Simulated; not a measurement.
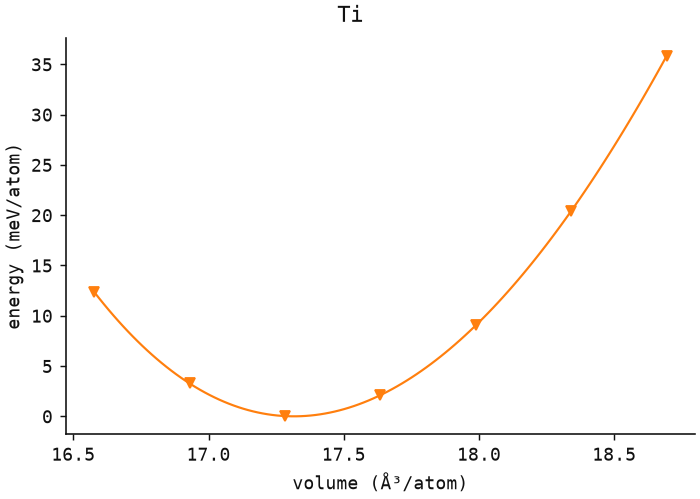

The picture above shows the energy against volume for Ti, space group P6_3/mmc (No. 194).

Structure:
```xyz
2
Lattice="2.9500 0.0000 0.0000 -1.4750 2.5548 0.0000 0.0000 0.0000 4.6800" Properties=species:S:1:pos:R:3 pbc="T T T"
Ti    1.4750    0.8516    3.5100
Ti    0.0000    1.7032    1.1700
```

Calculation: plane-wave DFT, no spin polarisation; energies at scaled volumes of the given cell, shape and fractions fixed, counted from the fit's minimum, third-order Birch-Murnaghan fit. Level: r2SCAN.

k mesh 10×10×6; occupations Fermi–Dirac; smearing width 0.05 eV; potentials built-in PAW; wave cutoff 500 eV; density cutoff 2000 eV.

This calculation gives: equilibrium volume 17.32 Å³/atom and bulk modulus 118 GPa.

Now the level changes from r2SCAN to PBE. The second calculation uses wave cutoff 420.0 eV. Predict the effect.

The equilibrium volume rises from 17.32 to 17.40 Å³/atom (+0.5 %) and the bulk modulus falls from 118 to 111 GPa (−5.9 %).

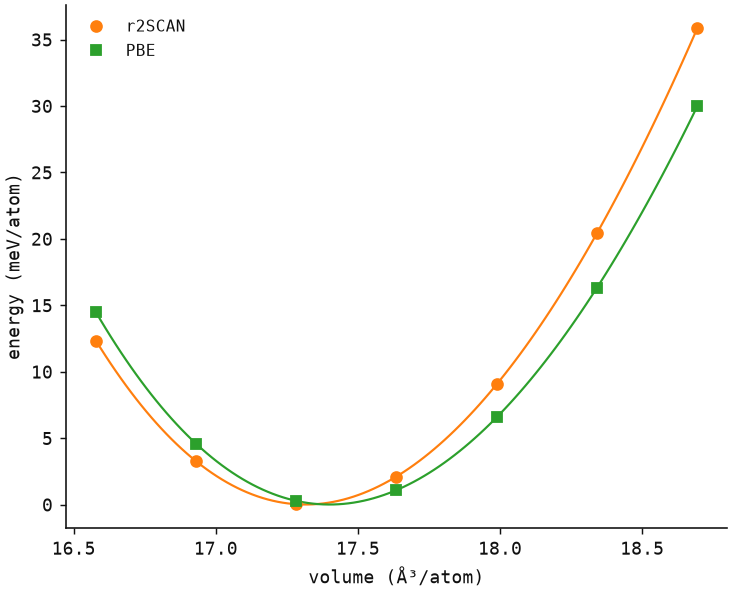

The two results together.

For both, limits of the calculation: the atomic fractions, and in a volume scan the shape, are frozen while scaling, which makes layered, chain and framework solids too stiff.

V0 and the bulk modulus come from third-order Birch–Murnaghan fits.

Wall time of the runs with 2 atoms in the input: PBE single point (7 runs), 0.49 to 0.71 s each; r2SCAN single point (7 runs), 1.1 to 1.5 s each; PBE equation of state, 4 s; r2SCAN equation of state, 9 s. They ran on 2 threads of Intel Xeon 6975P-C (Granite Rapids). The times give a sense of scale, and aren't a controlled comparison. The hosts were shared, and the program was a development build.
